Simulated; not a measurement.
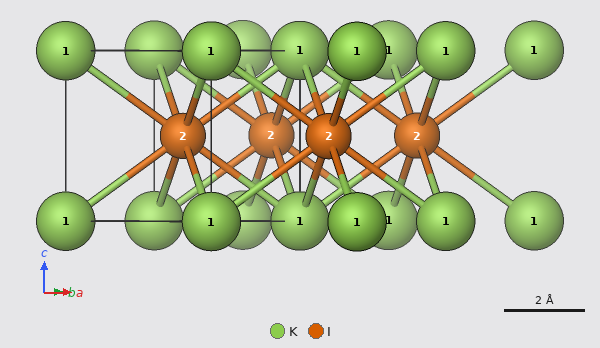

This is a symmetric starting cell of KI. The picture is a ball-and-stick view of the cell of the calculation, repeated 2 × 2 × 1 with one cell outlined, seen from a free direction.

Method: DFT r2SCAN, scalar-relativistic, plane waves, PAW. Settings: plane-wave cutoff 500 eV; k-point mesh 6 × 6 × 6; occupations gaussian; smearing width 0.02 eV; no spin polarisation.

The variant: All lengths are scaled by −1.2 % (volume −3.5 %), the atoms keeping their fractional coordinates. No relaxation follows. The starting cell wasn't computed here and needn't be at equilibrium, so the pressure needn't be due to the change alone.

Input
```yaml
crystal:
  lattice:
    - [4.2409038351, 0.0, 0.0]
    - [0.0, 4.2409038351, 0.0]
    - [0.0, 0.0, 4.2409038351]
  atoms:
    - { symbol: K, position: [0.0, 0.0, 0.0] }
    - { symbol: I, position: [0.5, 0.5, 0.5] }
basis:
  ecutwfc: 500
kpoints:
  mp_grid: { grid: [6, 6, 6] }
hamiltonian:
  xc: r2scan
scf:
  occupations: { method: gaussian, width: 0.02 }
output:
  forces: true
  stress: true
  eigenvalues: true
  populations: true
```

Command:
```bash
dft run input.yaml --threads 1 --pin off --max-ram 1331MiB --backend cpu --events-out ev --progress --plain --runs-dir out
```

Q: What is the effect?

A: The pressure is 0.6 GPa (not all of it need come from the change, since the unchanged cell can be under pressure at this level too). All forces vanish by symmetry. Some distances before and after: I–K 3.716 → 3.673 Å. The space group stays Pm-3m (No. 221).

Time and hardware: the r2SCAN single point behind this (2 atoms in its input) took 12 s of wall time on one thread (processor not recorded). The program was a development build.
